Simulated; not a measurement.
## Single-point calculation, with input and output: Ta15N13 (part 2 of 2)

The same run, continued: Ta15N13 (slab, 28 atoms in the cell); DFT, PBEsol, plane waves, PAW, no spin polarisation; cutoff 420 eV, 12×4×1 k-mesh, Gaussian smearing of 0.1 eV. The structure derives from an entry of the Crystallography Open Database.

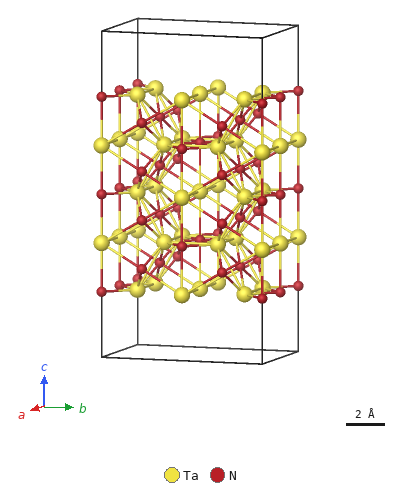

Fig. 1: The structure (ball-and-stick view of the 2 × 1 repeat of the cell, with the vacuum cut short, seen slightly off an axis). An atom can appear more than once, as a periodic image.

**What the program printed, continued**
```
--- Forces (eV/Å), atoms counted from 1 ---
  atom   1  Ta    -0.00000000     0.00000000     1.82340382
  atom   2  Ta    -0.00000000     0.34563052     1.27134200
  atom   3  Ta    -0.00000000    -0.34563052     1.27134200
  atom   4  N      0.00000000    -0.00000000    -1.39709179
  atom   5  N      0.00000000    -0.09875317    -1.07443892
  atom   6  N      0.00000000     0.09875317    -1.07443892
  atom   7  Ta     0.00000000    -0.00000000    -0.37149138
  atom   8  Ta    -0.00000000     0.12171005    -0.11691962
  atom   9  Ta     0.00000000    -0.12171005    -0.11691962
  atom  10  N      0.00000000    -0.00000000    -0.32769244
  atom  11  N     -0.00000000    -0.01741035     0.00947579
  atom  12  N      0.00000000     0.01741035     0.00947579
  atom  13  Ta     0.00000000     0.00000000    -0.00000010
  atom  14  Ta     0.00000000    -0.04178948     0.00000005
  atom  15  Ta    -0.00000000     0.04178948     0.00000005
  atom  16  N     -0.00000000    -0.00000000     0.00000007
  atom  17  N      0.00000000     0.01741031    -0.00947572
  atom  18  N      0.00000000    -0.01741031    -0.00947572
  atom  19  Ta    -0.00000000     0.00000000     0.37149128
  atom  20  Ta    -0.00000000     0.12171010     0.11691971
  atom  21  Ta     0.00000000    -0.12171010     0.11691971
  atom  22  N     -0.00000000    -0.00000000     0.32769282
  atom  23  N     -0.00000000     0.09875296     1.07443906
  atom  24  N     -0.00000000    -0.09875296     1.07443906
  atom  25  Ta     0.00000000     0.00000000    -1.82340403
  atom  26  Ta     0.00000000     0.34563053    -1.27134214
  atom  27  Ta     0.00000000    -0.34563053    -1.27134214
  atom  28  N     -0.00000000     0.00000000     1.39709204
  max |Σ_I F_I| component: 7.16e-7 eV/Å
--- Stress (GPa, compression-positive) ---
       -2.234771       0.000000       0.000000
        0.000000      -4.793457      -0.000000
        0.000000      -0.000000      -2.246398
  P = ⅓ Tr σ = -3.0915 GPa (-30.915 kbar)
--- Band table (eV; the first three rows and the last of 21) ---
  k-point 0: bands = ["-61.6431", "-61.6370", "-61.6274", "-61.6215", "-61.6169", "-61.6015", "-61.3753", "-61.3752", "-61.3660", "-61.3659", "-61.3545", "-61.3545", "-61.3188", "-61.1552", "-61.1552", "-28.6211", "-28.5888", "-28.5626", "-28.5552", "-28.5361", "-28.4606", "-28.3720", "-28.3719", "-28.2921", "-28.2563", "-28.1518", "-28.1348", "-28.1301", "-28.0792", "-28.0591", "-28.0510", "-27.9926", "-27.9904", "-27.9519", "-27.9319", "-27.9318", "-27.9256", "-27.9139", "-27.9059", "-27.8864", "-27.8837", "-27.8814", "-27.8805", "-27.8640", "-27.8416", "-27.8031", "-27.8003", "-27.7787", "-27.7774", "-27.5550", "-27.5550", "-27.5199", "-27.5199", "-27.4739", "-27.4739", "-27.1674", "-27.1667", "-27.0828", "-26.9589", "-26.9589", "-10.6819", "-10.1774", "-9.7120", "-9.5248", "-9.2342", "-8.9020", "-8.8499", "-8.5517", "-7.9007", "-7.6069", "-7.5962", "-7.4824", "-7.4625", "-2.4376", "-1.5569", "-1.1132", "-0.9162", "-0.6181", "-0.4409", "-0.3400", "-0.0695", "0.4041", "0.4341", "0.5515", "0.7952", "1.0666", "1.2585", "1.2605", "1.2959", "1.3315", "1.3688", "1.4147", "1.4173", "1.4914", "1.5682", "1.5868", "1.7657", "1.8417", "2.1504", "2.3131", "2.3657", "2.3927", "2.5595", "2.7358", "2.7430", "2.7983", "3.3586", "3.3914", "4.0404", "4.0688", "4.1417", "4.2220", "4.4579", "4.4773", "4.5054", "4.6076", "4.6164", "5.1510", "5.7630", "5.9766", "6.0460", "6.1522", "6.2825", "6.3737", "6.4106", "6.5106", "6.5685", "6.5748", "6.8277", "6.8827", "7.0598", "7.5435", "7.8244", "8.2009", "8.3591", "8.4040", "8.4333", "8.5177", "8.5697", "8.6030", "8.9100", "8.9420", "9.0274", "9.2464", "9.2628", "9.3547", "9.4354", "9.4998", "9.5013", "9.6320", "9.6451", "9.6696", "9.7165", "9.9011", "9.9027", "9.9986", "10.1855", "10.2065"]
  k-point 1: bands = ["-61.6421", "-61.6369", "-61.6304", "-61.6215", "-61.6140", "-61.6024", "-61.3753", "-61.3752", "-61.3660", "-61.3659", "-61.3546", "-61.3546", "-61.3188", "-61.1552", "-61.1552", "-28.6260", "-28.5930", "-28.5666", "-28.5646", "-28.5356", "-28.4585", "-28.3984", "-28.3767", "-28.2386", "-28.2294", "-28.1495", "-28.1291", "-28.1217", "-28.1022", "-28.0486", "-28.0438", "-28.0071", "-28.0039", "-27.9479", "-27.9392", "-27.9381", "-27.9253", "-27.9186", "-27.9068", "-27.9051", "-27.8808", "-27.8751", "-27.8740", "-27.8674", "-27.8454", "-27.8027", "-27.8006", "-27.7606", "-27.7594", "-27.5673", "-27.5671", "-27.5196", "-27.5196", "-27.4741", "-27.4741", "-27.1673", "-27.1667", "-27.0828", "-26.9589", "-26.9589", "-10.5941", "-10.1210", "-9.9934", "-9.4494", "-9.3961", "-8.7504", "-8.6740", "-8.4804", "-7.9761", "-7.7260", "-7.5841", "-7.4941", "-7.4751", "-2.2127", "-1.4142", "-1.0396", "-0.9206", "-0.8882", "-0.5612", "-0.3513", "-0.2494", "-0.0823", "0.2425", "0.7866", "0.9814", "1.0622", "1.2150", "1.2949", "1.3413", "1.3828", "1.4005", "1.4421", "1.5304", "1.7260", "1.7368", "1.7762", "1.8349", "1.9777", "2.0673", "2.0699", "2.3954", "2.5603", "2.6688", "2.7128", "2.7268", "3.0335", "3.2766", "3.3902", "3.7159", "3.8857", "3.9643", "3.9943", "4.0934", "4.2387", "4.5156", "4.5893", "4.6090", "5.5624", "5.8361", "5.8747", "5.9803", "5.9991", "6.3221", "6.3403", "6.4351", "6.4968", "6.6380", "6.7314", "6.9834", "7.1644", "7.2175", "7.7611", "7.8210", "7.8733", "7.9822", "8.2757", "8.5715", "8.6707", "8.7050", "8.7290", "8.9110", "8.9191", "9.0899", "9.1844", "9.2766", "9.3251", "9.3284", "9.4964", "9.5243", "9.5674", "9.6488", "9.6517", "9.6536", "9.9819", "10.0604", "10.1502", "10.1833", "10.2278"]
  k-point 2: bands = ["-61.6406", "-61.6369", "-61.6332", "-61.6216", "-61.6112", "-61.6038", "-61.3753", "-61.3752", "-61.3660", "-61.3659", "-61.3546", "-61.3546", "-61.3188", "-61.1552", "-61.1552", "-28.6320", "-28.5954", "-28.5755", "-28.5643", "-28.5402", "-28.4574", "-28.4111", "-28.3805", "-28.1923", "-28.1879", "-28.1487", "-28.1440", "-28.1283", "-28.0917", "-28.0408", "-28.0380", "-28.0267", "-28.0233", "-27.9460", "-27.9442", "-27.9395", "-27.9319", "-27.9251", "-27.9213", "-27.9009", "-27.8810", "-27.8744", "-27.8707", "-27.8611", "-27.8534", "-27.8023", "-27.8006", "-27.7410", "-27.7399", "-27.5819", "-27.5815", "-27.5194", "-27.5194", "-27.4743", "-27.4743", "-27.1673", "-27.1667", "-27.0828", "-26.9588", "-26.9588", "-10.3677", "-10.3245", "-10.0401", "-9.6195", "-9.3387", "-8.7436", "-8.4771", "-8.1967", "-8.0895", "-8.0032", "-7.5728", "-7.4874", "-7.4843", "-1.6420", "-1.6261", "-1.1719", "-0.9520", "-0.7761", "-0.7635", "-0.5665", "-0.3208", "-0.1147", "0.0144", "0.7634", "0.8703", "1.0196", "1.2936", "1.3455", "1.3922", "1.4933", "1.5240", "1.5720", "1.7089", "1.7203", "1.7767", "1.8851", "1.9478", "1.9851", "2.1519", "2.2258", "2.5080", "2.6101", "2.7304", "2.7580", "2.8674", "2.9067", "3.1253", "3.4720", "3.5219", "3.6268", "3.6695", "3.7919", "3.8763", "4.0410", "4.5110", "4.5819", "4.6068", "5.7055", "5.8761", "5.8920", "5.9161", "5.9324", "6.3210", "6.3270", "6.3453", "6.5916", "6.8624", "6.8793", "7.0187", "7.3256", "7.4095", "7.4907", "7.5677", "8.0666", "8.1627", "8.3218", "8.4187", "8.7604", "8.8374", "8.8705", "8.9707", "8.9944", "9.1068", "9.1361", "9.1833", "9.2654", "9.3882", "9.3959", "9.4045", "9.5305", "9.5517", "9.5839", "9.6839", "9.9291", "10.0314", "10.1508", "10.1594", "10.1918"]
  k-point 20: bands = ["-61.5920", "-61.5885", "-61.5846", "-61.5735", "-61.5633", "-61.5559", "-61.3324", "-61.3324", "-61.3246", "-61.3246", "-61.3095", "-61.3095", "-61.2801", "-61.1165", "-61.1165", "-28.8837", "-28.8779", "-28.8654", "-28.7776", "-28.7491", "-28.7369", "-28.4346", "-28.4000", "-28.3940", "-28.3868", "-28.3698", "-28.3692", "-28.3536", "-28.3040", "-28.2853", "-28.2852", "-28.2466", "-28.2362", "-28.0758", "-28.0494", "-28.0100", "-27.9936", "-27.9853", "-27.9609", "-27.9150", "-27.9082", "-27.9001", "-27.8994", "-27.8978", "-27.8957", "-27.8748", "-27.8747", "-27.8725", "-27.8676", "-27.7818", "-27.7810", "-27.7475", "-27.7473", "-27.7211", "-27.6758", "-27.6758", "-27.5768", "-27.5767", "-27.5274", "-27.5274", "-8.6989", "-8.6585", "-8.6543", "-8.6467", "-8.5789", "-8.5466", "-8.4353", "-8.4227", "-8.1152", "-8.0892", "-8.0817", "-8.0384", "-8.0173", "-1.2009", "-1.1662", "-1.0004", "-0.5088", "-0.3858", "-0.2691", "-0.2259", "-0.2225", "-0.1915", "-0.0482", "-0.0059", "0.3173", "0.4854", "0.5662", "0.6608", "0.6767", "0.6796", "0.7061", "0.7327", "0.7481", "0.9124", "0.9889", "1.0292", "1.3998", "1.5124", "1.6445", "2.4390", "2.5563", "2.8884", "2.8931", "3.2285", "3.2763", "3.5403", "3.6932", "4.0525", "4.1288", "4.1946", "4.1983", "4.2009", "4.2293", "4.2890", "4.3311", "4.3566", "4.4848", "4.7796", "4.9883", "5.1939", "5.6526", "5.8416", "6.3971", "6.9326", "7.0060", "7.2069", "7.2460", "7.5530", "7.5902", "7.6529", "7.6616", "8.4282", "8.5737", "8.6326", "8.6695", "8.7829", "8.9522", "9.0358", "9.1542", "9.1668", "9.2457", "9.3448", "9.3565", "9.3760", "9.4278", "9.4695", "9.6887", "9.7090", "10.0252", "10.3465", "10.3515", "10.4131", "10.4994", "10.5370", "10.5475", "10.5960", "10.8493", "11.1816"]
```

**Summary**

| quantity | value |
| --- | --- |
| outcome | converged |
| electrons treated | 260 |
| free energy | −152032.2817 eV |
| Fermi energy | 7.472 eV |
| gap on the k-point mesh | none (metallic) |
| largest force (length of the vector) | 1.823 eV/Å |
| hardware | 4 threads of Intel Xeon (Granite Rapids), 32 GiB of memory available, shared host |
| wall time | 32 s (CPU time 2.1 min) |
| peak memory | 2.9 GiB |

**Remarks**

Settings noted for this run: scf.lower_state_search set to light. Spin–orbit coupling is left out, which matters for Ta.
